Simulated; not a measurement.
**Energy of AlNi along a shift of atoms along one path**

System: AlNi (R3m, 2 atoms in the cell).
Method: DFT PBEsol, scalar-relativistic, plane waves, PAW, no spin polarisation.

The 7 runs differ only in the geometry, by a shift of atoms along one path in a fixed cell. The shift s is measured from run 4: Ni2 moves along the Cartesian direction (−0.58, −0.58, −0.58). The structure derives from an entry of the Crystallography Open Database.

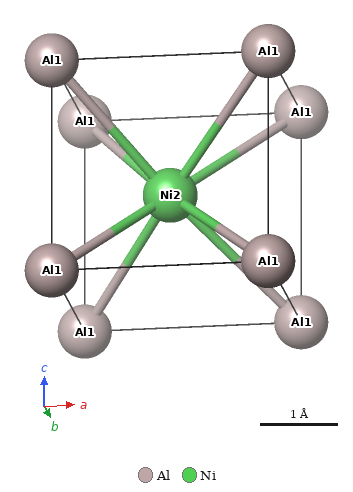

Figure 1. The structure of run 4 (ball-and-stick view of the cell of the calculation, seen at an oblique angle; atoms are numbered from 1 in the order of the input). An atom can appear more than once, as a periodic image.

### Input of run 4
```yaml
crystal:
  lattice:
    - [2.8621655516, 0.0, 0.0]
    - [0.0, 2.8621655516, 0.0]
    - [0.0, 0.0, 2.8621655516]
  atoms:
    - { symbol: Al, position: [0.0, 0.0, 0.0] }
    - { symbol: Ni, position: [0.4747852518, 0.4747852518, 0.4747852518] }
basis:
  ecutwfc: 420
kpoints:
  mp_grid: { grid: [20, 20, 20] }
hamiltonian:
  xc: pbesol
scf:
  occupations: { method: gaussian, width: 0.15 }
output:
  forces: true
  stress: true
  eigenvalues: true
```

Command:
```bash
dft run input.yaml --threads 1 --pin off --max-ram 2560MiB --backend cpu --events-out ev --progress --plain --runs-dir out
```

Run 6 differs from it as follows:
```diff
-    - { symbol: Ni, position: [0.4747852518, 0.4747852518, 0.4747852518] }
+    - { symbol: Ni, position: [0.4243557554, 0.4243557554, 0.4243557554] }
```

### Results, with one run withheld

```csv
run,shift s of Ni2 (Å),"free energy per atom, from the lowest run given (meV)",pressure (GPa),force along the path (eV/Å)
1,−0.6250,503.06,19.36,5.138
2,−0.3750,97.94,4.50,1.780
3,−0.0625,0.00,0.30,−0.392
4,0.0000,18.59,1.12,−0.804
5,0.0625,50.68,2.51,−1.259
6,0.2500,?,?,?
7,0.3125,360.37,14.48,−4.033
```

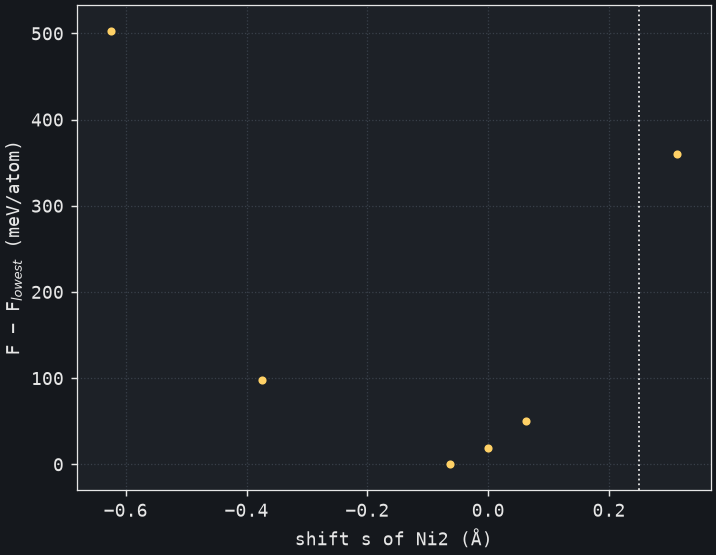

Figure 2. Free energy per atom of the runs given; the dotted line marks run 6.

Fit the runs given and predict run 6.

A cubic polynomial in the coordinate, fitted to the 6 runs given, misses them by at most 8.03 meV per atom. With x = s + 0.1146, it reads F = −17.949 + 87.006 x + 2002.2 x² − 323.89 x³ (meV per atom). At run 6 it gives 264.23 meV per atom, and the run itself gives 248.87. The slope of the fit gives a force −dF/ds of −2.836 eV/Å along the path (summed over the atoms that move), and the printed forces give −3.133 eV/Å. The fit has its minimum at s = −0.1362 Å.

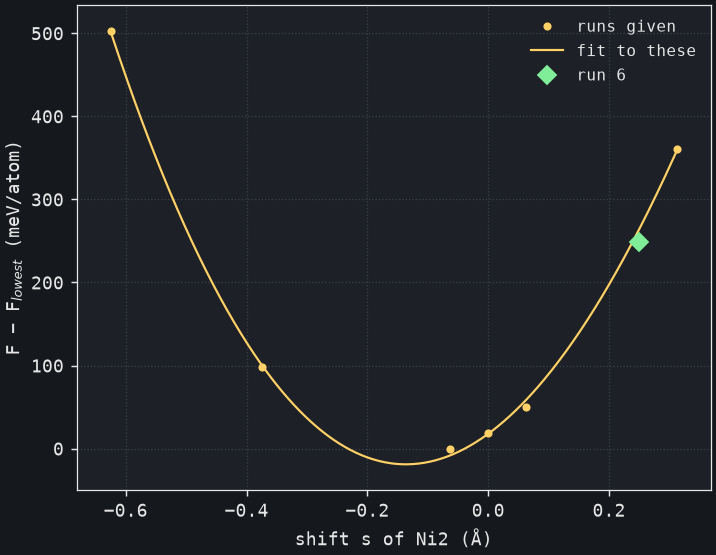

Figure 3. The fit and the withheld run.

### Output, shortened to warnings, some set-up lines, iterations and results (run 6)
```
Basis set: ecut = 420 eV, 461 PW (Γ), exchange–correlation on 40×40×40 points (8 copies of the dense FFT grid, shifted against one another)
Symmetry: 6 space group operations
k-points: 781 of 8000 (time reversal used)
Initial density: superposition of atomic densities (neutral atoms: chi_scale 0, normalization atom), corrected by the library's trained network
[...]
SCF iter   1: F=—  HF=-6330.362799 eV  |F-HF|=—  |Δ(HF+E_count)|=         —  Δρ=1.63e-2  dr2=3.52e-2  ethr=1.77e-3  ⟨swp⟩=4.5  Hψ=52697  notcnv=0
SCF iter   2: F=—  HF=-6330.358233 eV  |F-HF|=—  |Δ(HF+E_count)|=   4.57e-3  Δρ=5.23e-3  dr2=4.05e-3  ethr=1.68e-4  ⟨swp⟩=1.6  Hψ=18501  notcnv=0  defer=25
SCF iter   3: F=—  HF=-6330.357781 eV  |F-HF|=—  |Δ(HF+E_count)|=   4.51e-4  Δρ=8.25e-4  dr2=1.04e-4  ethr=1.93e-5  ⟨swp⟩=1.0  Hψ=11511  notcnv=0  defer=34
SCF iter   4: F=—  HF=-6330.357768 eV  |F-HF|=—  |Δ(HF+E_count)|=   1.34e-5  Δρ=5.75e-5  dr2=2.66e-7  ethr=4.97e-7  ⟨swp⟩=1.4  Hψ=13534  notcnv=0  defer=34
SCF iter   5: F=—  HF=-6330.357751 eV  |F-HF|=—  |Δ(HF+E_count)|=   1.64e-5  Δρ=1.32e-5  dr2=3.34e-8  ethr=1.27e-9  ⟨swp⟩=2.0  Hψ=18865  notcnv=0  defer=34
SCF iter   6: F=-6330.357751 eV  HF=-6330.357751 eV  |F-HF|=3.82e-10  |Δ(HF+E_count)|=   4.58e-9  Δρ=1.96e-6  dr2=7.59e-10  ethr=1.59e-10  ⟨swp⟩=3.2  Hψ=42576  notcnv=0
SCF 1 converged in 6 iterations: F = -6330.357751 eV  dr2 = 7.59e-10
SCF converged after 6 iterations
Free energy (F): -6330.357751 eV
Harris-Foulkes:  -6330.357751 eV  (|F-HF|=3.82e-10)
Internal energy: -6330.348631 eV  (E = F + TS)
E sigma→0 (E₀):  -6330.353191 eV
Entropy (-TS):   -0.009120 eV (-4.560 meV/atom)
Fermi energy:    14.138791 eV
--- Per-component energies (eV) ---
  E_band       = -333.623047
  E_kinetic    = 313.741646
  E_local      = -4438.184345  (includes V_loc(G=0)·N_el)
  E_nonlocal   = 649.873934
  E_hartree    = 1908.289144
  E_xc         = -126.270800
  E_vxc        = -141.581685  (∫ρ·V_xc dr)
  E_paw        = -2053.549799  (= ΣΔE_a)
  E_vpaw       = -534.049919  (= ΣTr[D̂ρ^β])
  E_aug_tail   = 0.000392  (compensation charges beyond the density's cutoff)
  E_ewald      = -2584.465232
  E_core_change = 0.216428  (= ΣΔE_core)
  E_smearing   = -0.009120  (= −TS)
  E_closure    = 0.000000  (closes the sum)
  Σ components = -6330.357751   (vs F -6330.357751, Δ=0.00e0)
--- Forces (eV/Å), atoms counted from 1 ---
  atom   1  Al    -1.80881596    -1.80881596    -1.80881596
  atom   2  Ni     1.80882253     1.80882253     1.80882253
  max |Σ_I F_I| component: 6.57e-6 eV/Å
--- Stress (GPa, compression-positive) ---
       10.428806       7.979337       7.979337
        7.979337      10.428806       7.979337
        7.979337       7.979337      10.428806
  P = ⅓ Tr σ = 10.4288 GPa (104.288 kbar)
```

Notes: The run has no spin polarisation, so a magnetic state may lie lower.

Time and hardware: 7 timed runs behind this (PBEsol single point; inputs of 2 atoms) needed 34 to 51 s of wall time each (median 44 s), on one thread of Intel Xeon at 2.5 GHz (Skylake/Cascade Lake). The hosts were shared, so the times are rough. The program was a development build.
